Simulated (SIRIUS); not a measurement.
## A series of single points on LaSb

System: LaSb (Fm-3m, 2 atoms in the cell).
Method: Kohn-Sham DFT of a periodic cell, PBEsol, dojo-sr-pbesol-0.4.1-standard, no spin polarisation (SIRIUS 7.12.0).

The 7 runs differ only in the geometry, by an even scaling of the cell at fixed fractional positions. The structure derives from an entry of the Crystallography Open Database.

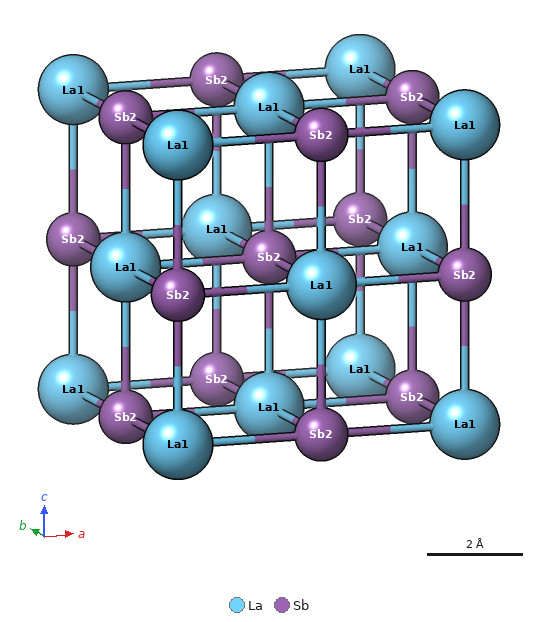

Figure 1. The structure of run 4 (ball-and-stick view of the cell 4 times as large as that of the calculation, set on its symmetry axes, seen slightly off an axis; atoms are numbered from 1 in the order of the input). An atom can appear more than once, as a periodic image.

### Input of run 4
```
{
  "control": {
    "processing_unit": "cpu",
    "verbosity": 2,
    "num_bands_to_print": 21,
    "print_forces": true,
    "print_stress": true
  },
  "parameters": {
    "electronic_structure_method": "pseudopotential",
    "xc_functionals": ["XC_GGA_X_PBE_SOL", "XC_GGA_C_PBE_SOL"],
    "gk_cutoff": 10.5,
    "pw_cutoff": 21.0,
    "ngridk": [7, 7, 7],
    "shiftk": [0, 0, 0],
    "smearing": "fermi_dirac",
    "smearing_width": 0.0018374661,
    "num_bands": 21,
    "num_mag_dims": 0,
    "num_dft_iter": 100,
    "energy_tol": 1e-08,
    "density_tol": 1e-06
  },
  "iterative_solver": {
    "type": "davidson",
    "min_tolerance": 1e-10
  },
  "mixer": {
    "type": "anderson",
    "beta": 0.7,
    "max_history": 8
  },
  "settings": {
    "tol_ne": 1e-10,
    "pseudo_grid_cutoff": 6.5
  },
  "unit_cell": {
    "lattice_vectors": [
      [0.0, 0.707106781187, 0.707106781187],
      [0.707106781187, 0.0, 0.707106781187],
      [0.707106781187, 0.707106781187, 0.0]
    ],
    "lattice_vectors_scale": 8.6721856409,
    "atom_coordinate_units": "lattice",
    "atom_types": ["La", "Sb"],
    "atom_files": {
      "Sb": "Sb.json",
      "La": "La.json"
    },
    "atoms": {
      "La": [
        [0.0, 0.0, 0.0]
      ],
      "Sb": [
        [0.5, 0.5, 0.5]
      ]
    }
  }
}
```

Command:
```bash
upf_to_json Sb.upf
upf_to_json La.upf
OMP_NUM_THREADS=4 sirius.scf --input=sirius.json --output=out.json --task=0
```

Lattice vectors (Å) and fractional positions of run 4:
```
   0.000000    3.245000    3.245000
   3.245000    0.000000    3.245000
   3.245000    3.245000    0.000000
La  0.000000  0.000000  0.000000
Sb  0.500000  0.500000  0.500000
```

Run 5 has the same physical settings and fractional positions; its lattice vectors (Å) are:
```
   0.000000    3.266491    3.266491
   3.266491    0.000000    3.266491
   3.266491    3.266491    0.000000
```

### Results, with one run withheld

```tsv
run	volume per atom (Å³)	free energy per atom, from the lowest run given (meV)	pressure (GPa)
1	32.120	12.16	2.79
2	32.803	3.26	1.40
3	33.487	0.00	0.15
4	34.170	1.82	−0.98
5	34.853	?	?
6	35.537	18.71	−2.91
7	36.220	32.89	−3.73
```

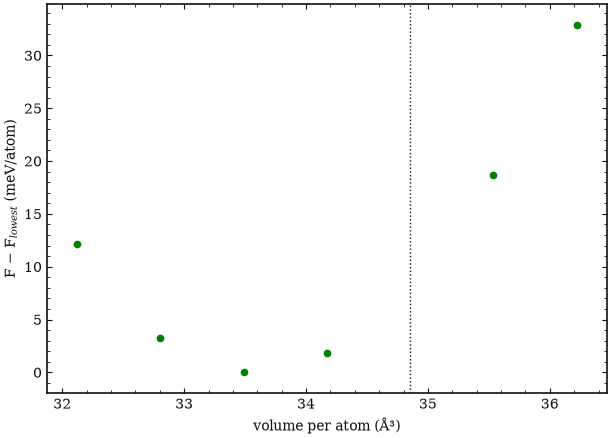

Figure 2. Free energy per atom of the runs given; the dotted line marks run 5.

Fit the runs given and predict run 5.

A cubic polynomial in V^(−2/3) (the Birch–Murnaghan form), fitted to the 6 runs given, misses them by under 0.01 meV per atom. With x = V^(−2/3) − 0.09527 Å⁻², it reads F = 0.95336 − 2414.6 x + 1.4678e+06 x² + 1.7294e+06 x³ (meV per atom). At run 5 it gives 8.20 meV per atom, and the run itself gives 8.21. The slope of the fit gives a pressure −dF/dV of −2.00 GPa there, and the run prints −2.00 GPa. The fit has its minimum at 33.572 Å³ per atom, where V d²F/dV² gives 57.7 GPa: the bulk modulus at this level, since symmetry fixes the shape and the positions.

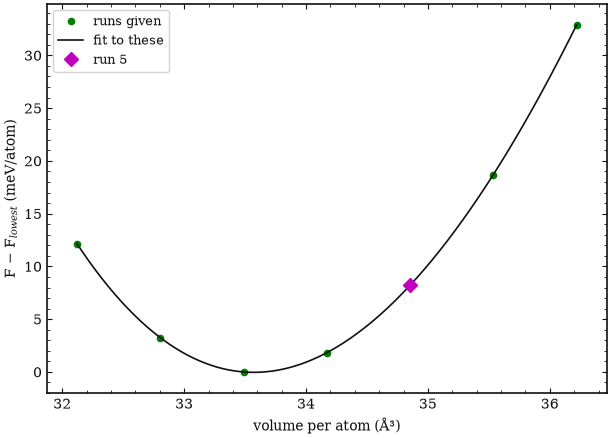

Figure 3. The fit and the withheld run.

### Some lines of the output (run 5)
```
[...]
[find] Efermi                         :       0.34866037
[find] Total energy                   :    -125.98732447 (Ha),    -251.97464894 (Ry)
[find] Free energy (E-TS)             :    -125.98742209 (Ha),    -251.97484417 (Ry)
[find] Efermi                         :       0.34865283
[find] Total energy                   :    -125.98732448 (Ha),    -251.97464895 (Ry)
[find] Free energy (E-TS)             :    -125.98742209 (Ha),    -251.97484419 (Ry)
[find] Efermi                         :       0.34865092
[find] Total energy                   :    -125.98732448 (Ha),    -251.97464896 (Ry)
[find] Free energy (E-TS)             :    -125.98742210 (Ha),    -251.97484419 (Ry)
[find] Efermi                         :       0.34865159
[find] Efermi                         :       0.34865191
[find] Efermi                         :       0.34865192
[find] Efermi                         :       0.34865193
[find] Efermi                         :       0.34865196
```

Time and hardware: 7 timed runs behind this (PBEsol single point; inputs of 2 atoms) took 50 to 67 s of wall time each (median 56 s), on 4 threads of Intel Xeon 6975P-C (Granite Rapids). The hosts were shared, so the times are rough.
